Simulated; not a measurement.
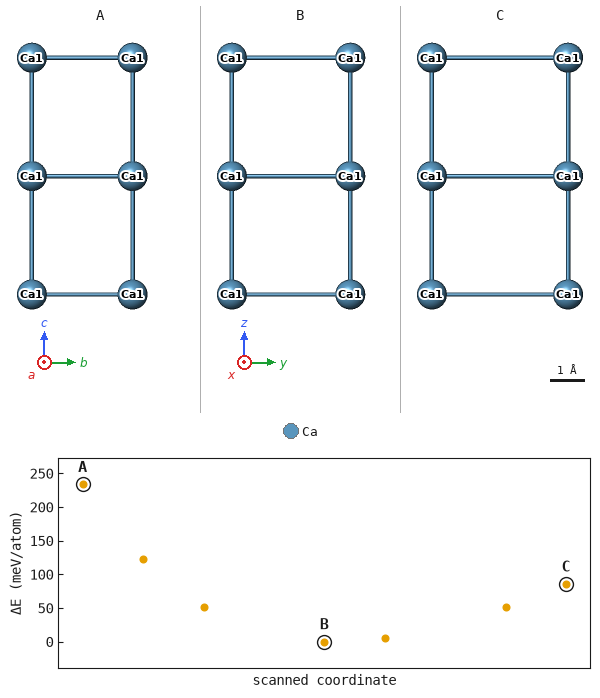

A scan of a crystal of Ca (Pm-3m) along one coordinate. x, y and z are the Cartesian axes of the input. Style: ball-and-stick. Shown: the cell of the calculation, repeated 1 × 1 × 2 with one cell outlined, along the a axis.

These are results of DFT PBE, scalar-relativistic, plane waves, PAW, not measurements. (plane-wave cutoff 420 eV; k-point mesh 14 × 14 × 14; occupations gaussian; smearing width 0.15 eV; no spin polarisation). Energies (free energies at the smearing named) are counted from the cell as listed in its source, which wasn't relaxed.

Which coordinate changes from frame to frame?

Answer. The cell is strained along y alone, with the atoms kept at their fractional coordinates. In the frames the strain is −0.15 (A), 0.00 (B), 0.15 (C). Of the computed points the lowest is at the strain 0.00, 0.0 meV/atom. The end points stand at 233.5 meV/atom (−0.15) and 85.6 meV/atom (0.15). The distortion takes the space group from Pm-3m to P4/mmm. At the strain −0.15 the cell of the drawing goes b 3.489 → 2.965 Å.

Timing: 7 of the runs behind this (PBE single point) took 2.2 to 8.7 s of wall time each (median 6 s), on one thread (processor not recorded). The program was a development build.
